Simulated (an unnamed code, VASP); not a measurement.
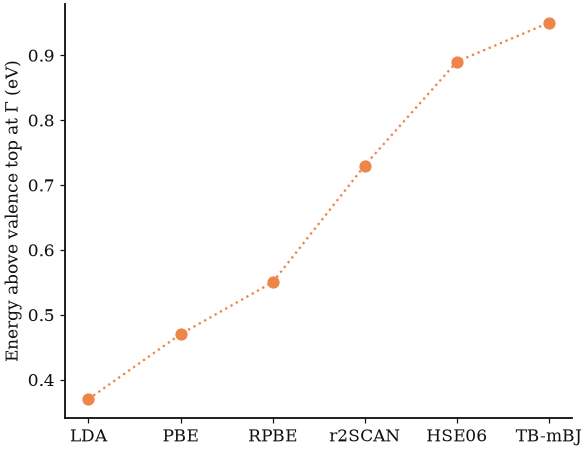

Lowest conduction level at Γ, counted from the valence-band top at Γ, by several methods on one cell of Bi2Te2Se, space group R-3m, 5 atoms in the primitive cell; a = 4.322 Å, c = 31.757 Å (hexagonal axes). All runs are without spin-orbit coupling and carry no moments.

**How do the methods rank at Γ?**

From low to high: LDA 0.37, PBE 0.47, RPBE 0.55, r2SCAN 0.73, HSE06 0.89, TB-mBJ 0.95 eV. Too close to rank are HSE06 against TB-mBJ (different programs, potentials, meshes and cutoffs).

| method | program | Γ (eV) |
| --- | --- | --- |
| LDA | unnamed code | 0.37 |
| PBE | unnamed code | 0.47 |
| RPBE | unnamed code | 0.55 |
| r2SCAN | unnamed code | 0.73 |
| HSE06 | unnamed code | 0.89 |
| TB-mBJ | VASP | 0.95 |

Settings. LDA: unnamed-code PAW, 7×7×7 k mesh, 420 eV cutoff, Fermi-Dirac smearing of 0.05 eV (unnamed code). PBE: unnamed-code PAW, 13×13×13 k mesh, 420 eV cutoff, Fermi-Dirac smearing of 0.05 eV (unnamed code). RPBE: unnamed-code PAW, 7×7×7 k mesh, 420 eV cutoff, Fermi-Dirac smearing of 0.05 eV (unnamed code). r2SCAN: unnamed-code PAW, 7×7×7 k mesh, 500 eV cutoff, Fermi-Dirac smearing of 0.05 eV (unnamed code). HSE06: unnamed-code PAW, 6×6×6 k mesh, 420 eV cutoff, Fermi-Dirac smearing of 0.05 eV (unnamed code). TB-mBJ: VASP PAW PBE potentials, release 64 (Bi_d, Te, Se), 8×8×8 k mesh, 520 eV cutoff, Gaussian smearing of 0.02 eV (VASP 6.6.1).

These are six of the 12 methods that were run on this cell. The runs come from different programs and meshes, which adds differences of its own. With spin-orbit coupling the bands at Γ invert, which makes this a topological insulator. The cell is a database's computed one. Spin-orbit coupling is left out, which matters for Bi, Te and Se. LDA, RPBE, r2SCAN, HSE06 and TB-mBJ: the PAW data sets were made with another functional. TB-mBJ: this is a model potential built to give gaps, with no total energy.

Wall times: PBE single point in the unnamed code, 30 s on 2 threads; LDA band structure in the unnamed code, 39 s on 2 threads; RPBE band structure in the unnamed code, 52 s on 2 threads; r2SCAN band structure in the unnamed code, 54 s on 2 threads; HSE06 single point in the unnamed code, 2 min on one NVIDIA H100 GPU, with 2 threads. They ran on 2 threads or MPI ranks of various AMD EPYC, Arm Neoverse and Intel Xeon processors, plus one NVIDIA H100 GPU for one of the runs. The hosts were shared, and the unnamed code was a development build.
